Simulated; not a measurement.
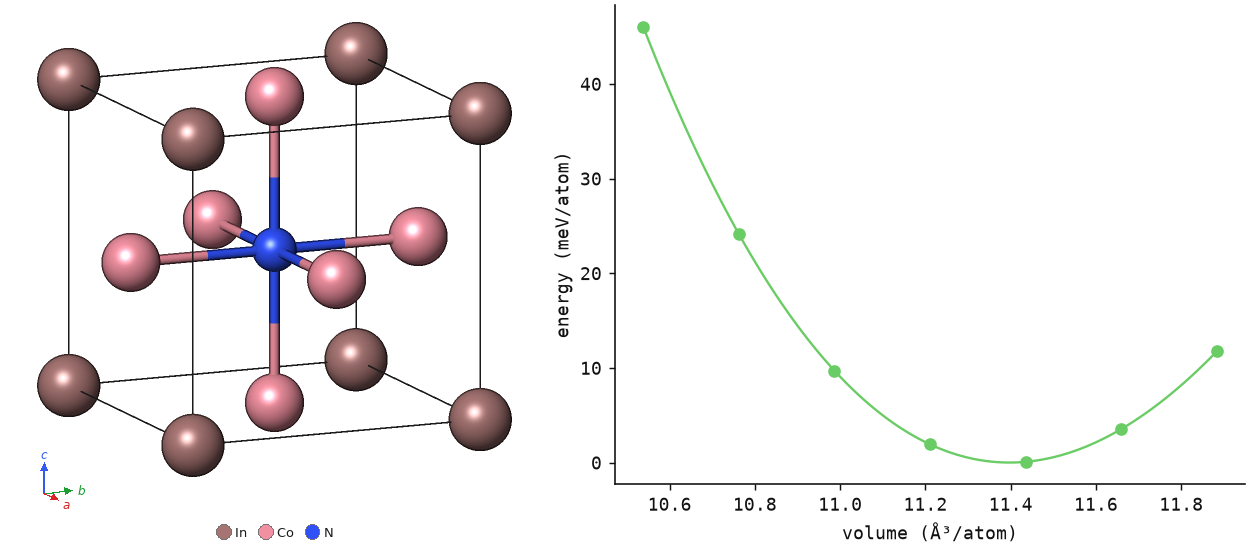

The plot gives the computed energy against volume for InCo₃N, space group Pm-3m (No. 221). The conventional cell is drawn beside the plot.

The given structure:
```cif
data_structure
_symmetry_space_group_name_H-M 'P 1'
_symmetry_Int_Tables_number 1
_cell_length_a 3.8271
_cell_length_b 3.8271
_cell_length_c 3.8271
_cell_angle_alpha 90.000
_cell_angle_beta 90.000
_cell_angle_gamma 90.000
_cell_volume 56.05
loop_
_atom_site_label
_atom_site_type_symbol
_atom_site_fract_x
_atom_site_fract_y
_atom_site_fract_z
_atom_site_occupancy
In1 In 0.00000 0.00000 0.00000 1
Co1 Co 0.00000 0.50000 0.50000 1
Co2 Co 0.50000 0.00000 0.50000 1
Co3 Co 0.50000 0.50000 0.00000 1
N1 N 0.50000 0.50000 0.50000 1
```

Method: all-electron LAPW DFT, collinear spins; energies at scaled volumes of the given cell, shape and fractions fixed, counted from the fit's minimum, third-order Birch-Murnaghan fit. Level: PBE, collinear spin.

```json
{"setting": "k mesh", "value": "7×7×7"}
{"setting": "occupations", "value": "Fermi–Dirac"}
{"setting": "smearing width", "value": "0.05 eV"}
{"setting": "potentials", "value": "all electron LAPW, scalar relativistic"}
{"setting": "program settings", "value": "basis error eV/atom 0.001"}
```

From this curve and the settings, what does the calculation give for the pressure and cell moment at the same points?

The pressure falls from 18.53 GPa at volume 10.54 Å³/atom to −7.44 GPa at 11.88 Å³/atom, and changes sign near 11.40 Å³/atom. The cell moment rises from 2.60 μB at volume 10.54 Å³/atom to 2.98 μB at 11.88 Å³/atom.

```csv
volume (Å³/atom),pressure (GPa),cell moment (μB)
10.54,18.53,2.60
10.76,12.87,2.67
10.99,7.84,2.74
11.21,3.37,2.81
11.44,-0.64,2.88
11.66,-4.23,2.93
11.88,-7.44,2.98
```

Timing: the PBE equation of state behind this (5 atoms in its input) took 14 min of wall time on 4 threads of Intel Xeon at 2.5 GHz (Skylake/Cascade Lake). The host was shared, and the program was a development build.
